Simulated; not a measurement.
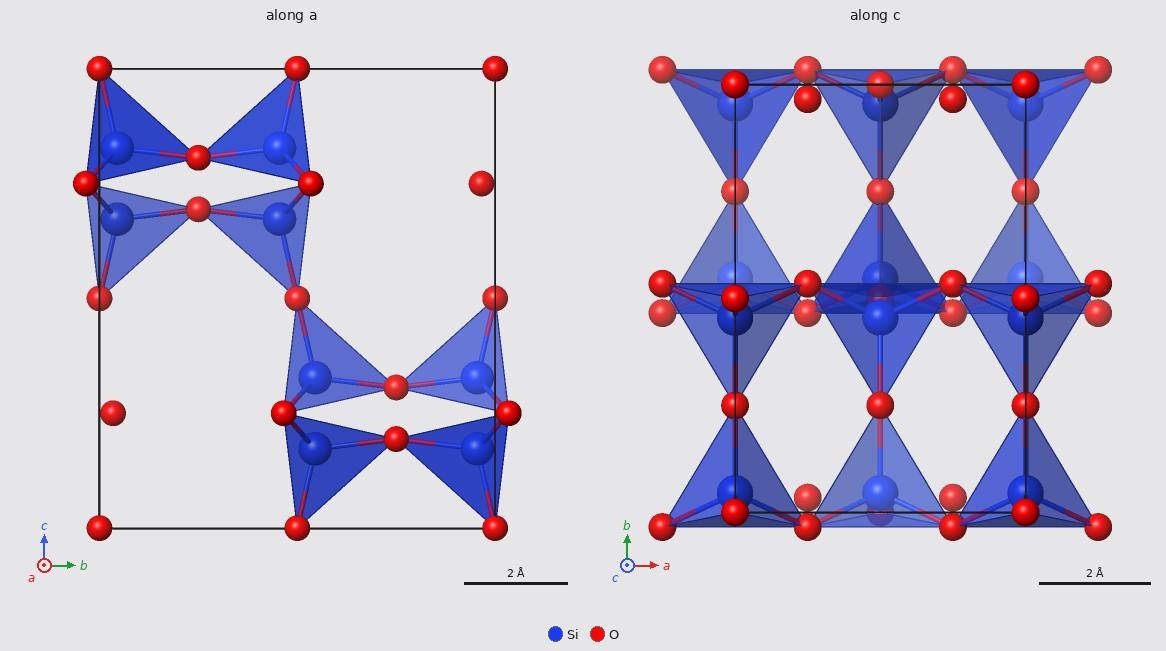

This polyhedral model is shown along the a axis and along the c axis. The conventional unit cell is drawn as a box. A few atoms beyond the faces are included.

SiO₂, space group Imma (No. 74), a = 5.26 Å, b = 7.75 Å, c = 9.00 Å, α = 90.00°, β = 90.00°, γ = 90.00°.

Method used: unnamed code, DFT LDA, scalar-relativistic, plane waves, PAW. It ran with a basis cut at 420 eV, k-points about 0.24 Å⁻¹ apart, Gaussian smearing of 0.02 eV, no spin polarisation.

### Metal or not?

An insulator at this level, with a gap of 5.39 eV.

### Would the cell expand or shrink if it could?

The computed pressure is 1.0 GPa (compressed: it would expand).

The structure was taken from a structure listed in the Materials Project. Earlier steps of the study, as a rule a relaxation of our own, may have changed the cell and positions, so they can lie some per cent off the listed ones. An electronic-structure calculation with the program was run on it.

Cost: the run behind this (12 atoms in its input, 3 SCF iterations) took 18 s of wall time on 2 threads of Intel Xeon Platinum 8559C (Emerald Rapids), with a peak memory of 0.61 GiB. The host was shared, and the program was a development build.
